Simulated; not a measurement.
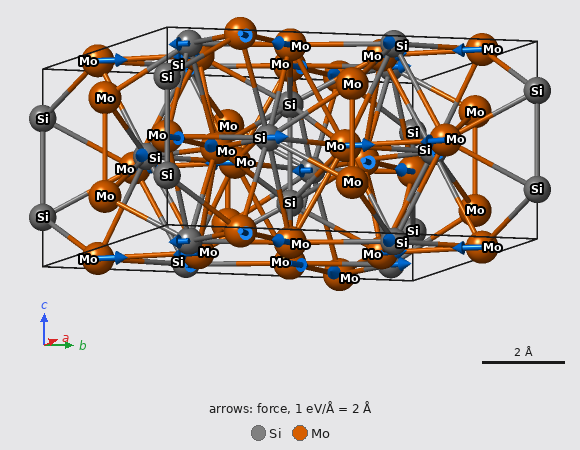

Starting geometry of solid Si3Mo5 (built on the database_140 type) (coarse preliminary run) with the computed forces as blue arrows. The picture is a ball-and-stick view of the conventional cell (2 times the calculation's cell), seen from a free direction. Lengths and directions refer to the drawn axes.

Case: structure reported for this formula (I4/mcm, No. 140).

These are results of DFT PBE, scalar-relativistic, plane waves, PAW, not measurements. Set-up: plane-wave cutoff 420 eV; k-point mesh 4 × 4 × 4; occupations gaussian; smearing width 0.1 eV; no spin polarisation; cell and atoms relaxed; force threshold 0.04 eV/Å; at most 70 steps.

Is this structure relaxed? If not, where do the atoms go?

It isn't relaxed: the largest force vector, on Mo atoms, is 0.39 eV/Å. The atoms end up moving mostly along the starting forces (cosine between the two patterns 0.93). The energy falls by 0.128 eV per cell of the calculation in 3 accepted moves (4 points after the start). The largest force component goes from 0.32 to 0.0036 eV/Å. The pressure goes from 4.29 to 0.00 GPa. At 1 point the geometry stayed and the basis and grid were re-selected for the new cell (energy shift of 1.1 meV per cell of the calculation at most each time). The largest moves relative to the cell, 0.042 Å, are those of Si atoms. Largest moves by element: Si 0.042 Å, Mo 0.035 Å. Cell: a = b 9.620 → 9.691 Å (+0.7 %), c 4.900 → 4.911 Å (+0.2 %). Volume +1.7 %. Among the contacts that change: Mo–Mo 2.834 → 2.879 Å, Mo–Mo 2.762 → 2.721 Å, Mo–Si 2.571 → 2.604 Å, Mo–Si 2.515 → 2.537 Å. The space group stays I4/mcm (No. 140). The run took 49 s on 1 thread of Intel(R) Xeon(R) 6975P-C (Granite Rapids), with other jobs on the host, peak memory 0.66 GiB.
